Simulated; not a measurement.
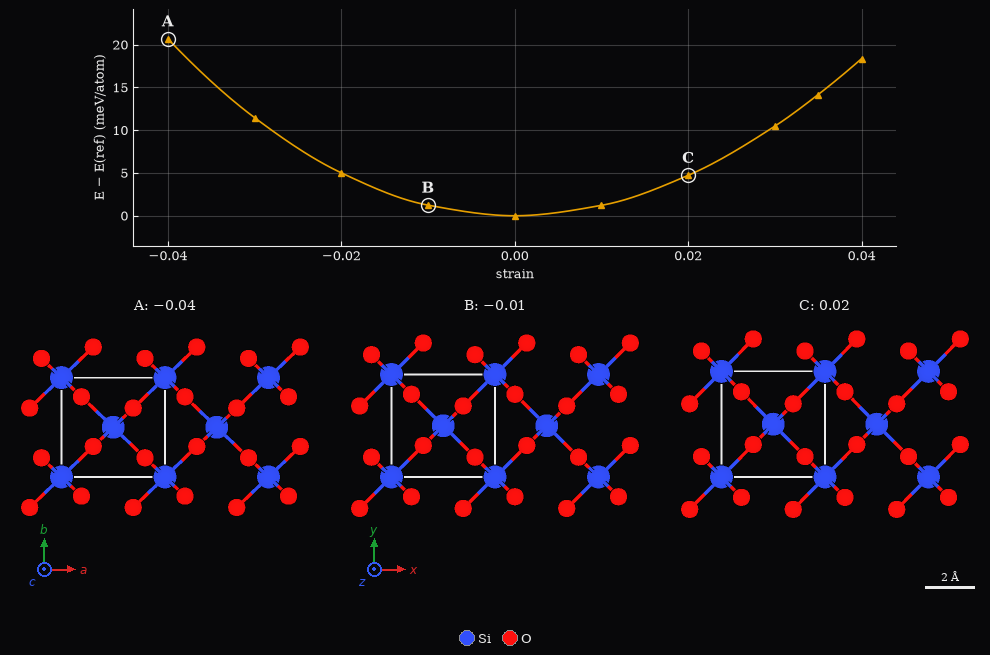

A scan of a crystal of SiO$_{2}$ (P4_2/mnm): the cell is strained along y alone, with the atoms kept at their fractional coordinates. x, y and z are the Cartesian axes of the input. The lettered frames are marked on the plot. Style: ball-and-stick. Shown: the cell of the calculation, repeated 2 × 1 × 2 with one cell outlined, along the c axis.

Level of theory: DFT PBE, scalar-relativistic, plane waves, PAW. Settings: plane-wave cutoff 420 eV; k-point mesh 6 × 6 × 8; occupations gaussian; smearing width 0.05 eV; no spin polarisation. Energies (free energies at the smearing named) are counted from the relaxed crystal.

Describe the profile.

Answer. The lowest computed point lies at the strain 0.00 (0.0 meV/atom). The end points stand at 20.7 meV/atom (−0.04) and 18.4 meV/atom (0.04). The curvature at zero strain, (1/V) d²E/dε², is about 480 GPa; it is C₂₂ with clamped ions. The distortion takes the space group from P4_2/mnm to Pnnm. At the strain −0.04 the cell of the drawing goes b 4.236 → 4.067 Å.

Run times: 10 of the runs behind this (PBE single point; inputs of 6 atoms) needed 10 to 15 s of wall time each (median 11 s), on one thread of AMD EPYC 7571. The hosts were shared with other jobs. The program was a development build.
